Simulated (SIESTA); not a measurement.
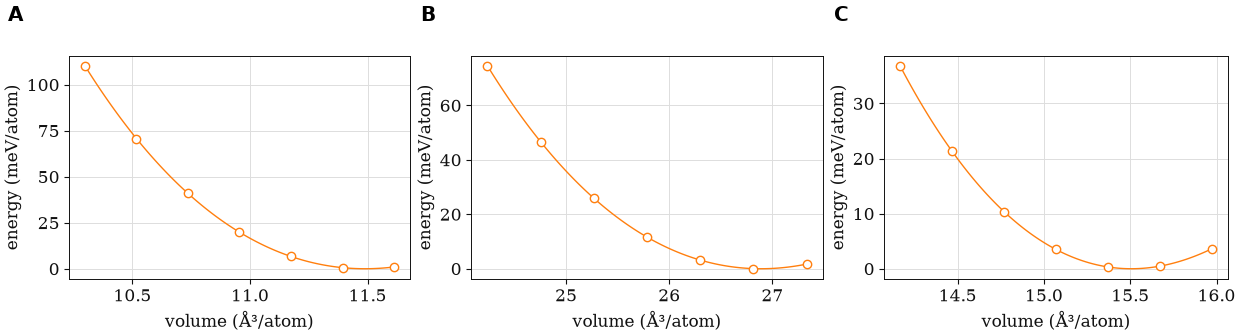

Each panel shows the energy against volume for one of these solids: HPbNO₄, P2_1/m (No. 11); HfO₂, Pca2_1 (No. 29); ZrSe₂, P-3m1 (No. 164).

How it was computed, with SIESTA 5.4.2: DFT in numerical atomic orbitals with pseudopotentials, no spin polarisation; energies at scaled volumes of the given cell, shape and fractions fixed, counted from the fit's minimum, third-order Birch-Murnaghan fit. Level: PBE.

> Which panel belongs to which solid?

A is HfO₂ (energy from 1 meV/atom to 110 meV/atom, V0 11.49 Å³/atom, B0 236 GPa); B is ZrSe₂ (energy from 0.06 meV/atom to 74.53 meV/atom, V0 26.89 Å³/atom, B0 76.6 GPa); C is HPbNO₄ (energy from 0.32 meV/atom to 36.84 meV/atom, V0 15.51 Å³/atom, B0 87.1 GPa).

For HPbNO₄, limits of the calculation: mulliken charges of long orbitals; spin-orbit coupling left out, heavy elements; the atomic fractions, and in a volume scan the shape, are frozen while scaling, which makes layered, chain and framework solids too stiff.

For HfO₂, limits of the calculation: mulliken charges of long orbitals; short basis over semicore shells; the atomic fractions, and in a volume scan the shape, are frozen while scaling, which makes layered, chain and framework solids too stiff.

For ZrSe₂, limits of the calculation: mulliken charges of long orbitals; the atomic fractions, and in a volume scan the shape, are frozen while scaling, which makes layered, chain and framework solids too stiff.

Timing: 3 timed runs behind this (PBE equation of state; inputs of 3 to 14 atoms) needed 7.2 to 37 min of wall time each, on 1 to 4 threads of various Arm Neoverse and Intel Xeon processors. The hosts were shared, so the times are rough.
